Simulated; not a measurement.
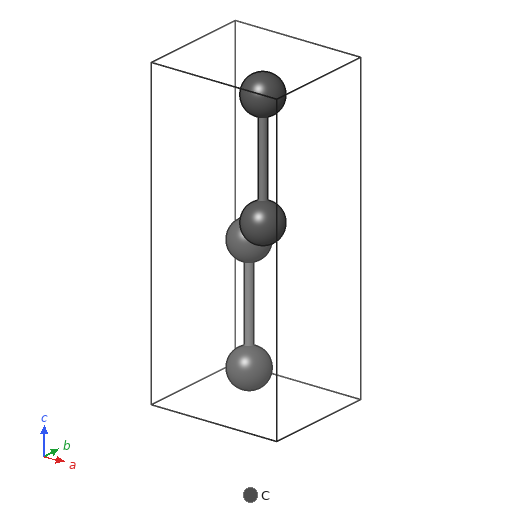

System: C, space group P6_3/mmc (No. 194). The picture shows the conventional cell.

Structure:
```
CELL_PARAMETERS angstrom
2.49331 0.00000 0.00000
-1.24666 2.15927 0.00000
0.00000 0.00000 4.15189
ATOMIC_POSITIONS crystal
C 0.33333 0.66667 0.06283
C 0.66667 0.33333 0.56283
C 0.33333 0.66667 0.43717
C 0.66667 0.33333 0.93717
```

How it was computed, with an electronic-structure code: infrared-active and silent optical phonons at the zone centre of an insulator with atoms at rest in the given cell, intensity summed over the level, zero macroscopic field, imaginary frequencies are negative; PAW. Level: PBEsol, no spin polarisation.

- wave cutoff: 420 eV
- k mesh: 12×12×6
- occupations: fixed
- pressure: 3 GPa

Describe the result: the zone-centre optical phonon frequencies (the three acoustic modes are left out).

No frequency is imaginary, so the structure is stable to these displacements (zone-boundary modes weren't tested here). The highest mode lies at 1318.9 cm⁻¹. The optical modes lie at 523.7 (×2), 1071.8, 1209.3 (×2), 1246.9, 1289.5, 1318.9 (×2) cm⁻¹.

```tsv
frequency (cm⁻¹)	degeneracy
523.7	2
1071.8	1
1209.3	2
1246.9	1
1289.5	1
1318.9	2
```

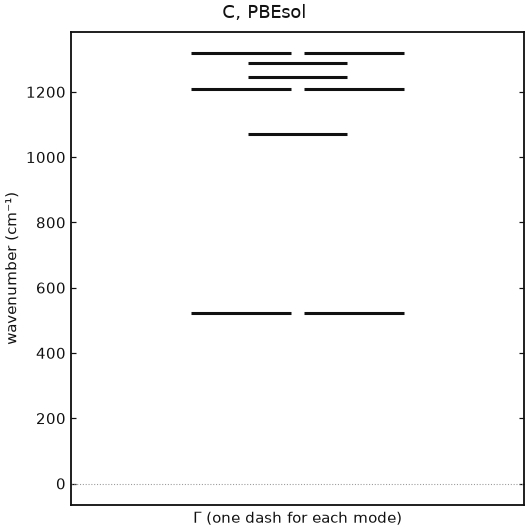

Limits of the calculation: response not fully shown to be converged on the k mesh.

The PBEsol phonon run behind this took 30 s of wall time on one thread of Intel Xeon 6975P-C (Granite Rapids), with a peak memory of 0.63 GiB. Launch command: `dft run input.yaml --threads 1 --pin off --max-ram 3072MiB --backend cpu --events-out ev --progress --plain --runs-dir out`. The host was shared, so the time is rough. The program was a development build.
